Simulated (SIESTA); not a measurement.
**A series of single points on Te3As2**

System: Te3As2 (10 atoms in the cell).
Method: Kohn-Sham DFT of a periodic cell, PBEsol, PseudoDojo 0.4 standard, converted to PSML, no spin polarisation (SIESTA 5.4.2).

The 7 runs differ only in the geometry, by an even scaling of the cell at fixed fractional positions. The structure derives from an entry of the Crystallography Open Database.

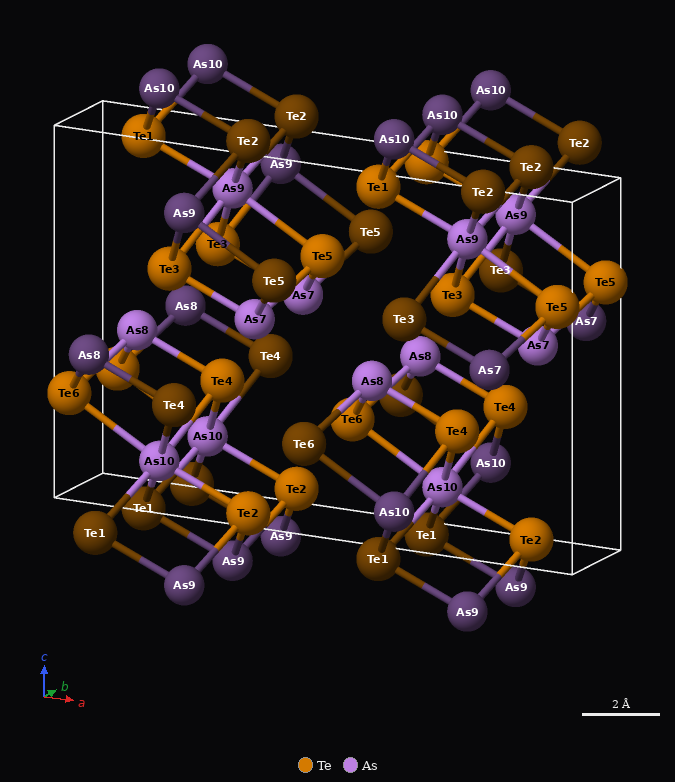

Figure 1. The structure of run 4 (ball-and-stick view of the cell 2 times as large as that of the calculation, set on its symmetry axes, seen slightly off an axis; neighbours outside the cell are drawn fainter; atoms are numbered from 1 in the order of the input). An atom can appear more than once, as a periodic image.

## Input of run 4
```
SystemName                      Kalgoorlieite
SystemLabel                     Te3As2
NumberOfSpecies                 2
NumberOfAtoms                   10
%block ChemicalSpeciesLabel
  1  52 Te
  2  33 As
%endblock ChemicalSpeciesLabel

LatticeConstant                 1.0 Ang
%block LatticeVectors
     7.1786500000    -2.0099500000     0.0000000000
     7.1786500000     2.0099500000     0.0000000000
    -0.8811692412     0.0000000000     9.8597029250
%endblock LatticeVectors
AtomicCoordinatesFormat         Fractional
%block AtomicCoordinatesAndAtomicSpecies
     0.6256000000     0.6256000000     0.9645000000  1  Te
     0.3744000000     0.3744000000     0.0355000000  1  Te
     0.2223000000     0.2223000000     0.6610000000  1  Te
     0.7777000000     0.7777000000     0.3390000000  1  Te
     0.9711000000     0.9711000000     0.7132000000  1  Te
     0.0289000000     0.0289000000     0.2868000000  1  Te
     0.3867000000     0.3867000000     0.5594000000  2  As
     0.6133000000     0.6133000000     0.4406000000  2  As
     0.7974000000     0.7974000000     0.8592000000  2  As
     0.2026000000     0.2026000000     0.1408000000  2  As
%endblock AtomicCoordinatesAndAtomicSpecies

%block kgrid.MonkhorstPack
    5   0   0  0.0
    0   5   0  0.0
    0   0   2  0.0
%endblock kgrid.MonkhorstPack
XC.Functional                   GGA
XC.Authors                      PBEsol
PAO.BasisSize                   DZP
PAO.EnergyShift                 0.003 Ry
Mesh.Cutoff                     500 Ry
OccupationFunction              FD
ElectronicTemperature           0.05 eV
MaxSCFIterations                120
SCF.MustConverge                false
SCF.Mixer.Method                Pulay
SCF.Mixer.Weight                0.25
SCF.Mixer.History               8
SCF.DM.Tolerance                5.0e-05
SCF.H.Tolerance                 1.0e-03 eV
WriteForces                     true
Charge.Mulliken                 end
%block PAO.Basis
  Te 4
  n=5 0 2
    5.613 0.000
  n=5 1 2
    7.253 0.000
  n=4 2 2
    3.260 0.000
  n=5 2 1
    7.253
  As 4
  n=4 0 2
    5.501 0.000
  n=4 1 2
    7.312 0.000
  n=3 2 2
    2.890 0.000
  n=4 2 1
    7.312
%endblock PAO.Basis
```

Command:
```bash
siesta Te3As2.fdf > Te3As2.out 2>&1
```

Lattice vectors (Å) and fractional positions of run 4:
```
   7.178650   -2.009950    0.000000
   7.178650    2.009950    0.000000
  -0.881169    0.000000    9.859703
Te  0.625600  0.625600  0.964500
Te  0.374400  0.374400  0.035500
Te  0.222300  0.222300  0.661000
Te  0.777700  0.777700  0.339000
Te  0.971100  0.971100  0.713200
Te  0.028900  0.028900  0.286800
As  0.386700  0.386700  0.559400
As  0.613300  0.613300  0.440600
As  0.797400  0.797400  0.859200
As  0.202600  0.202600  0.140800
```

Run 5 differs from it as follows:
```diff
-     7.1786500000    -2.0099500000     0.0000000000
-     7.1786500000     2.0099500000     0.0000000000
-    -0.8811692412     0.0000000000     9.8597029250
+     7.2261921140    -2.0232613151     0.0000000000
+     7.2261921140     2.0232613151     0.0000000000
+    -0.8870049692     0.0000000000     9.9250008738
```

## Results, with one run withheld

```tsv
run	volume per atom (Å³)	free energy per atom, from the lowest run given (meV)	pressure (GPa)	gap on the mesh (eV)
1	26.745	38.82	5.74	0.36
2	27.314	21.32	4.17	0.37
3	27.884	9.04	2.75	0.38
4	28.453	2.11	1.43	0.39
5	29.022	?	?	?
6	29.591	0.00	−0.78	0.40
7	30.160	4.54	−1.74	0.40
```

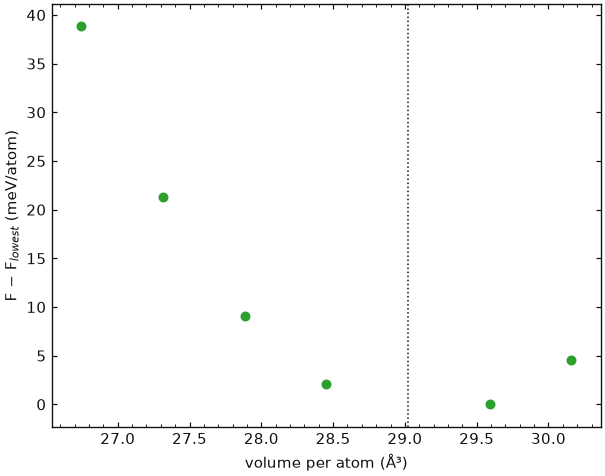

Figure 2. Free energy per atom of the runs given; the dotted line marks run 5.

What should run 5 give?

A cubic polynomial in V^(−2/3) (the Birch–Murnaghan form), fitted to the 6 runs given, misses them by at most 0.14 meV per atom. With x = V^(−2/3) − 0.10764 Å⁻², it reads F = 3.2836 + 4170.5 x + 1.0216e+06 x² + 4.1439e+06 x³ (meV per atom). At run 5 it gives −0.91 meV per atom, and the run itself gives −0.91. The slope of the fit gives a pressure −dF/dV of 0.25 GPa there, and the run prints 0.30 GPa. The two needn't agree exactly: the fit is approximate, and the printed stress carries an error of its own. The fit has its minimum at 29.152 Å³ per atom, where V d²F/dV² gives 54.2 GPa. Cell shape and fractional positions are held, so this is the stiffness under even scaling; the relaxed bulk modulus wasn't computed and can be far lower in a crystal of layers, chains or molecules like this one. The gap on the mesh goes, without turning, from 0.36 eV in run 1 to 0.40 eV in run 7; run 5 has 0.39 eV. These are gaps of this functional on this mesh, which can miss the band edges; they aren't the measured gap.

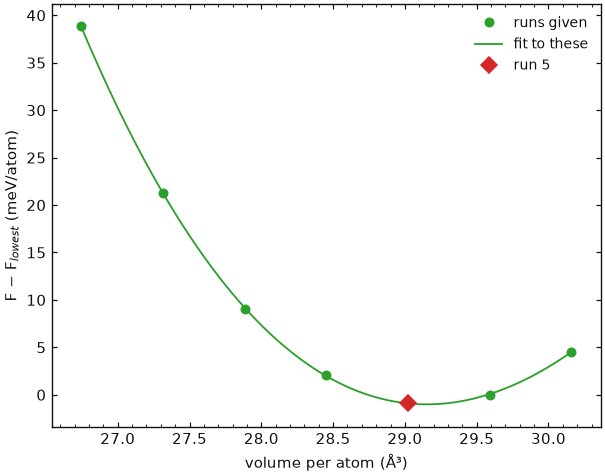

Figure 3. The fit and the withheld run.

## Some lines of the output (run 5)
```
[...]
outcell: Cell volume (Ang**3)        :    290.2165
stepf: Fermi-Dirac step function
siesta: Etot    =    -28615.924672
siesta: FreeEng =    -28615.925115
        iscf     Eharris(eV)        E_KS(eV)     FreeEng(eV)     dDmax    Ef(eV) dHmax(eV)
siesta: E_KS(eV) =           -28616.4105
siesta: E_KS - E_eggbox =    -28616.4105
siesta: Etot    =    -28616.410452
siesta: FreeEng =    -28616.412046
siesta:         Fermi =      -4.242489
siesta: Cell volume =        290.216454 Ang**3
    Orbital volume contribution        =           8.882597 eV
```

Notes: Points of doubt noted for this run: mulliken charges of long orbitals. With a small basis of atomic orbitals these values can differ much from converged plane-wave results.

Run times: 7 timed runs behind this (PBEsol single point; inputs of 10 atoms) took 3.3 to 3.8 min of wall time each (median 3.5 min), on one thread of Arm Neoverse V2. The hosts were shared with other jobs.
